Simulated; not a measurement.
## Ru: 5 runs along one coordinate

System: Ru (2 atoms in the cell).
Method: DFT PBEsol, scalar-relativistic, plane waves, PAW, no spin polarisation.

The 5 runs differ only in the geometry, by a shift of atoms along one path in a fixed cell. The shift s is measured from run 3: Ru1 moves along the Cartesian direction (0.00, 0.00, 1.00), and Ru2 with it in fixed proportion. The structure derives from an entry of the Crystallography Open Database.

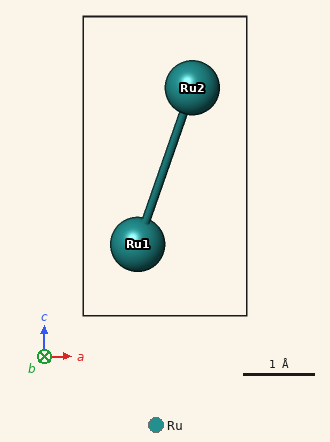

Figure 1. The structure of run 3 (ball-and-stick view of the cell of the calculation, along the b axis; atoms are numbered from 1 in the order of the input).

**Input of run 3**
```yaml
crystal:
  lattice:
    - [2.6895239996, 0.0, 0.0]
    - [-1.3447619998, 2.3291961077, 0.0]
    - [0.0, 0.0, 4.2519209508]
  atoms:
    - { symbol: Ru, position: [0.3333333333, 0.6666666667, 0.2382406092] }
    - { symbol: Ru, position: [0.6666666667, 0.3333333333, 0.7617593908] }
basis:
  ecutwfc: 420
kpoints:
  mp_grid: { grid: [24, 24, 14] }
hamiltonian:
  xc: pbesol
scf:
  occupations: { method: gaussian, width: 0.15 }
output:
  forces: true
  stress: true
  eigenvalues: true
```

Command:
```bash
dft run input.yaml --threads 2 --pin off --max-ram 5120MiB --backend cpu --events-out ev --progress --plain --runs-dir out
```

Lattice vectors (Å) and fractional positions of run 3:
```
   2.689524    0.000000    0.000000
  -1.344762    2.329196    0.000000
   0.000000    0.000000    4.251921
Ru  0.333333  0.666667  0.238241
Ru  0.666667  0.333333  0.761759
```

Run 4 differs from it as follows:
```diff
-    - { symbol: Ru, position: [0.3333333333, 0.6666666667, 0.2382406092] }
-    - { symbol: Ru, position: [0.6666666667, 0.3333333333, 0.7617593908] }
+    - { symbol: Ru, position: [0.3333333333, 0.6666666667, 0.2441203046] }
+    - { symbol: Ru, position: [0.6666666667, 0.3333333333, 0.7558796954] }
```

**Results, with one run withheld**

```tsv
run	shift s of Ru1 (Å)	free energy per atom, from the lowest run given (meV)	pressure (GPa)	force along the path (eV/Å)
1	−0.1000	297.35	18.20	9.829
2	−0.0250	42.35	4.53	4.131
3	0.0000	0.00	2.06	2.670
4	0.0250	?	?	?
5	0.1500	104.08	8.01	−5.785
```

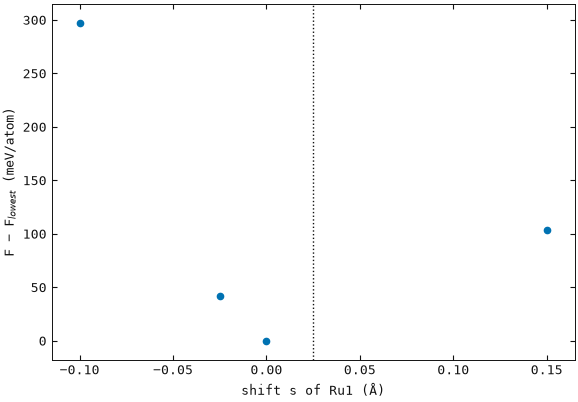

Figure 2. Free energy per atom of the runs given; the dotted line marks run 4.

Fit the runs given and predict run 4.

A quadratic polynomial in the coordinate, fitted to the 4 runs given, misses them by at most 2.49 meV per atom. With x = s − 0.0062, it reads F = −10.979 − 1327.3 x + 14801 x² (meV per atom). At run 4 it gives −30.70 meV per atom, and the run itself gives −24.81. The slope of the fit gives a force −dF/ds of 1.542 eV/Å along the path (summed over the atoms that move), and the printed forces give 1.311 eV/Å. The fit has its minimum at s = 0.0510 Å. So low a polynomial doesn't follow these energies more closely.

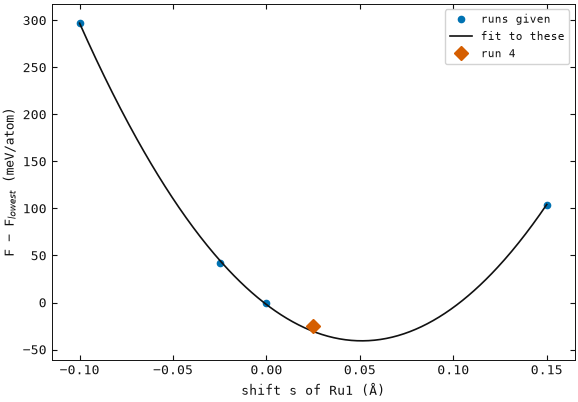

Figure 3. The fit and the withheld run.

**Output, shortened to warnings, some set-up lines, iterations and results (run 4)**
```
Basis set: ecut = 420 eV, 537 PW (Γ), exchange–correlation on 36×36×60 points (8 copies of the dense FFT grid, shifted against one another)
Symmetry: 12 space group operations
k-points: 776 of 8064
Initial density: superposition of atomic densities (neutral atoms: chi_scale 0, normalization atom), corrected by the library's trained network
[...]
SCF iter   1: F=—  HF=-11633.003477 eV  |F-HF|=—  |Δ(HF+E_count)|=         —  Δρ=1.09e-2  dr2=1.97e-2  ethr=1.77e-3  ⟨swp⟩=5.0  Hψ=60344  notcnv=0
SCF iter   2: F=—  HF=-11633.000338 eV  |F-HF|=—  |Δ(HF+E_count)|=   3.14e-3  Δρ=5.64e-3  dr2=4.95e-3  ethr=6.14e-5  ⟨swp⟩=2.6  Hψ=27570  notcnv=0
SCF iter   3: F=—  HF=-11632.999427 eV  |F-HF|=—  |Δ(HF+E_count)|=   9.12e-4  Δρ=3.74e-4  dr2=1.26e-5  ethr=1.55e-5  ⟨swp⟩=2.0  Hψ=21655  notcnv=0
SCF iter   4: F=—  HF=-11632.999433 eV  |F-HF|=—  |Δ(HF+E_count)|=   6.15e-6  Δρ=1.19e-4  dr2=6.87e-6  ethr=3.93e-8  ⟨swp⟩=2.0  Hψ=27979  notcnv=0
SCF iter   5: F=—  HF=-11632.999432 eV  |F-HF|=—  |Δ(HF+E_count)|=   8.71e-7  Δρ=6.92e-5  dr2=3.45e-6  ethr=2.15e-8  ⟨swp⟩=2.1  Hψ=22422  notcnv=0
SCF iter   6: F=—  HF=-11632.999431 eV  |F-HF|=—  |Δ(HF+E_count)|=   8.50e-7  Δρ=1.83e-5  dr2=2.25e-7  ethr=1.08e-8  ⟨swp⟩=2.0  Hψ=21376  notcnv=0
SCF iter   7: F=-11632.999431 eV  HF=-11632.999431 eV  |F-HF|=4.51e-9  |Δ(HF+E_count)|=   5.60e-8  Δρ=2.95e-6  dr2=5.22e-9  ethr=3.13e-10  ⟨swp⟩=4.6  Hψ=51548  notcnv=0
SCF 1 converged in 7 iterations: F = -11632.999431 eV  dr2 = 5.22e-9
SCF converged after 7 iterations
Free energy (F): -11632.999431 eV
Harris-Foulkes:  -11632.999431 eV  (|F-HF|=4.51e-9)
Internal energy: -11632.978922 eV  (E = F + TS)
E sigma→0 (E₀):  -11632.989176 eV
Entropy (-TS):   -0.020509 eV (-10.255 meV/atom)
Fermi energy:    23.951667 eV
--- Per-component energies (eV) ---
  E_band       = -94.145002
  E_kinetic    = 1029.645565
  E_local      = -2479.965634  (includes V_loc(G=0)·N_el)
  E_nonlocal   = 689.377291
  E_hartree    = 794.929054
  E_xc         = -379.702340
  E_vxc        = -478.367930  (∫ρ·V_xc dr)
  E_paw        = -6798.805536  (= ΣΔE_a)
  E_vpaw       = -444.692316  (= ΣTr[D̂ρ^β])
  E_aug_tail   = -0.000428  (compensation charges beyond the density's cutoff)
  E_ewald      = -4488.963486
  E_core_change = 0.506592  (= ΣΔE_core)
  E_smearing   = -0.020509  (= −TS)
  E_closure    = -0.000000  (closes the sum)
  Σ components = -11632.999431   (vs F -11632.999431, Δ=0.00e0)
--- Forces (eV/Å), atoms counted from 1 ---
  atom   1  Ru     0.00000000    -0.00000000     0.65571123
  atom   2  Ru    -0.00000000     0.00000000    -0.65571123
  max |Σ_I F_I| component: 4.63e-18 eV/Å
--- Stress (GPa, compression-positive) ---
        0.632184       0.000000       0.000000
        0.000000       0.632184       0.000000
        0.000000       0.000000       0.488844
  P = ⅓ Tr σ = 0.5844 GPa (5.844 kbar)
```

Time and hardware: 5 timed runs behind this (PBEsol single point; inputs of 2 atoms) took 16 to 25 s of wall time each (median 19 s), on 2 threads of AMD EPYC (Zen 3). The hosts were shared, so the times are rough. The program was a development build.
